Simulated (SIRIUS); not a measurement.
**MgSe: 7 runs along one coordinate**

System: MgSe (Fm-3m, 2 atoms in the cell).
Method: Kohn-Sham DFT of a periodic cell, PBEsol, dojo-sr-pbesol-0.4.1-standard, no spin polarisation (SIRIUS 7.12.0).

The 7 runs differ only in the geometry, by an even scaling of the cell at fixed fractional positions. The structure derives from an entry of the Crystallography Open Database.

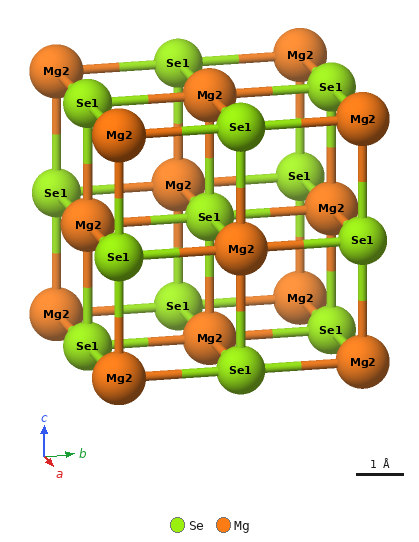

Figure 1. The structure of run 4 (ball-and-stick view of the cell 4 times as large as that of the calculation, set on its symmetry axes, seen slightly off an axis; atoms are numbered from 1 in the order of the input). An atom can appear more than once, as a periodic image.

## Input of run 4
```
{
  "control": {
    "processing_unit": "cpu",
    "verbosity": 2,
    "num_bands_to_print": 21,
    "print_forces": true,
    "print_stress": true
  },
  "parameters": {
    "electronic_structure_method": "pseudopotential",
    "xc_functionals": ["XC_GGA_X_PBE_SOL", "XC_GGA_C_PBE_SOL"],
    "gk_cutoff": 9.3,
    "pw_cutoff": 18.6,
    "ngridk": [8, 8, 8],
    "shiftk": [0, 0, 0],
    "smearing": "fermi_dirac",
    "smearing_width": 0.0018374661,
    "num_bands": 21,
    "num_mag_dims": 0,
    "num_dft_iter": 100,
    "energy_tol": 1e-08,
    "density_tol": 1e-06
  },
  "iterative_solver": {
    "type": "davidson",
    "min_tolerance": 1e-10
  },
  "mixer": {
    "type": "anderson",
    "beta": 0.7,
    "max_history": 8
  },
  "settings": {
    "tol_ne": 1e-10,
    "pseudo_grid_cutoff": 6.5
  },
  "unit_cell": {
    "lattice_vectors": [
      [0.0, 5.150448552668, 5.150448552668],
      [5.150448552668, 0.0, 5.150448552668],
      [5.150448552668, 5.150448552668, 0.0]
    ],
    "atom_coordinate_units": "lattice",
    "atom_types": ["Se", "Mg"],
    "atom_files": {
      "Se": "Se.json",
      "Mg": "Mg.json"
    },
    "atoms": {
      "Se": [
        [0.5, 0.5, 0.5]
      ],
      "Mg": [
        [0.0, 0.0, 0.0]
      ]
    }
  }
}
```

Command:
```bash
upf_to_json Se.upf
upf_to_json Mg.upf
OMP_NUM_THREADS=1 sirius.scf --input=sirius.json --output=out.json --task=0
```

Run 3 has the same physical settings and fractional positions; its lattice vectors (Å) are:
```
   0.000000    2.707208    2.707208
   2.707208    0.000000    2.707208
   2.707208    2.707208    0.000000
```

## Results, with one run withheld

| run | volume per atom (Å³) | free energy per atom, from the lowest run given (meV) | pressure (GPa) | gap on the mesh (eV) |
| --- | --- | --- | --- | --- |
| 1 | 19.031 | 16.36 | 4.54 | 1.87 |
| 2 | 19.436 | 7.01 | 2.87 | 1.84 |
| 3 | 19.841 | ? | ? | ? |
| 4 | 20.246 | 0.00 | −0.01 | 1.77 |
| 5 | 20.651 | 1.58 | −1.24 | 1.74 |
| 6 | 21.056 | 6.11 | −2.35 | 1.71 |
| 7 | 21.461 | 13.32 | −3.35 | 1.68 |

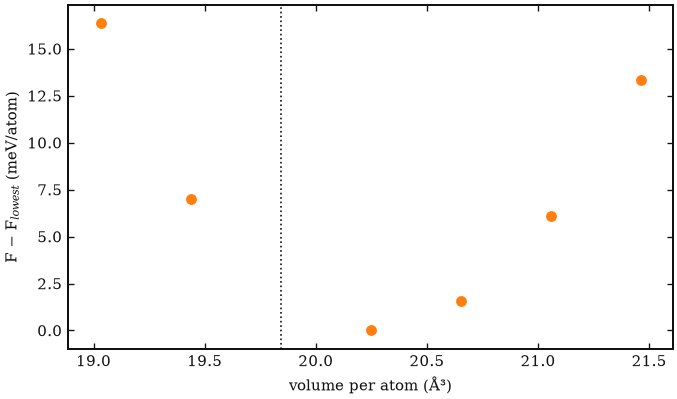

Figure 2. Free energy per atom of the runs given; the dotted line marks run 3.

Fit the runs given and predict run 3.

A cubic polynomial in V^(−2/3) (the Birch–Murnaghan form), fitted to the 6 runs given, misses them by under 0.01 meV per atom. With x = V^(−2/3) − 0.13445 Å⁻², it reads F = 0.012105 − 171.71 x + 5.073e+05 x² + 2.5009e+05 x³ (meV per atom). At run 3 it gives 1.69 meV per atom, and the run itself gives 1.68. The slope of the fit gives a pressure −dF/dV of 1.36 GPa there, and the run prints 1.36 GPa. The fit has its minimum at 20.246 Å³ per atom, where V d²F/dV² gives 64.7 GPa: the bulk modulus at this level, since symmetry fixes the shape and the positions. The gap on the mesh goes, without turning, from 1.87 eV in run 1 to 1.68 eV in run 7; run 3 has 1.80 eV. These are gaps of this functional on this mesh, which can miss the band edges; they aren't the measured gap.

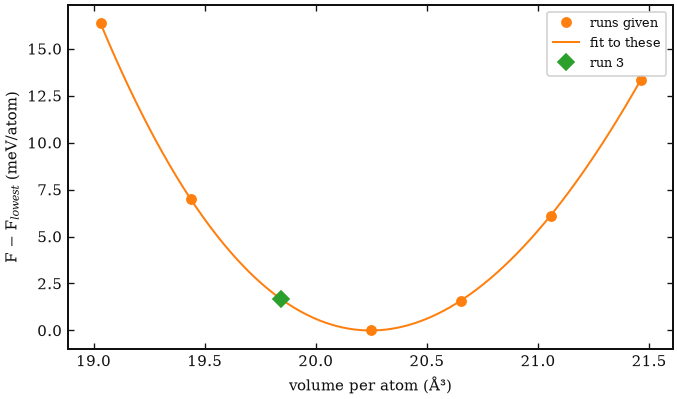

Figure 3. The fit and the withheld run.

## Some lines of the output (run 3)
```
[...]
[find] Total energy                   :    -180.50749219 (Ha),    -361.01498438 (Ry)
[find] Free energy (E-TS)             :    -180.50749219 (Ha),    -361.01498438 (Ry)
[find] band gap (eV)                  :       1.80481715
[find] Efermi                         :       0.33717185
[find] Total energy                   :    -180.50749220 (Ha),    -361.01498439 (Ry)
[find] Free energy (E-TS)             :    -180.50749220 (Ha),    -361.01498439 (Ry)
[find] band gap (eV)                  :       1.80462425
[find] Efermi                         :       0.33716482
[find] Total energy                   :    -180.50749220 (Ha),    -361.01498440 (Ry)
[find] Free energy (E-TS)             :    -180.50749220 (Ha),    -361.01498440 (Ry)
[find] band gap (eV)                  :       1.80457898
[find] Efermi                         :       0.33717198
[find] band gap (eV)                  :       1.80459159
[find] Efermi                         :       0.33717162
```

Timing: 7 timed runs behind this (PBEsol single point; inputs of 2 atoms) took 77 s to 1.9 min of wall time each (median 1.7 min), on one thread of AMD EPYC 7571. The hosts were shared, so the times are rough.
